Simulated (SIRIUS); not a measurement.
System: MgO, space group P-6m2, 2 atoms in the cell. The cell is scaled at fixed shape and fractional positions. At 10.02 Å³/atom, a = 2.938 Å, c = 2.680 Å (hexagonal axes). SIRIUS 7.12.0; PBEsol, all-electron FP-LAPW, no spin polarisation, no spin-orbit coupling, 10×10×10 k mesh.

At 10.02 Å³/atom the direct gaps are 3.34 eV (Γ), 6.53 eV (M) and 6.54 eV (L).

Question: How does each gap move from 9.42 Å³/atom to 10.62 Å³/atom?

Answer: Γ falls by 0.91 eV, M falls by 0.57 eV and L falls by 0.50 eV. Straight lines against ln V have slopes of −7.6 eV at Γ, −4.8 eV at M and −4.1 eV at L.

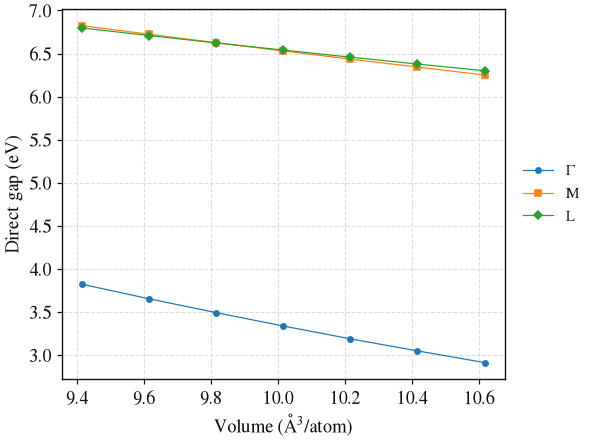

Direct gap at each named k point.

| volume | Γ (eV) | M (eV) | L (eV) |
| --- | --- | --- | --- |
| 9.42 Å³/atom | 3.82 | 6.82 | 6.80 |
| 9.62 Å³/atom | 3.65 | 6.72 | 6.71 |
| 9.82 Å³/atom | 3.49 | 6.63 | 6.62 |
| 10.02 Å³/atom | 3.34 | 6.53 | 6.54 |
| 10.22 Å³/atom | 3.19 | 6.44 | 6.46 |
| 10.42 Å³/atom | 3.05 | 6.34 | 6.38 |
| 10.62 Å³/atom | 2.91 | 6.25 | 6.30 |

The smallest gap over all k points computed is 3.41, 3.25, 3.09, 2.94, 2.80, 2.66 and 2.53 eV in turn; it lies up to 0.41 eV under the lowest value plotted. LDA, GGA and most meta-GGA functionals understate gaps. The usual form of MgO is rocksalt. The mesh misses K and H, where a smaller gap can lie.

Wall times with 2 atoms in the input: PBEsol equation of state (6 runs), 65 to 76 s each; PBEsol band structure, 94 s. They ran on one thread of Arm Neoverse V1. Each time covers all that its run computed. The hosts were shared with other jobs, which can slow a run.
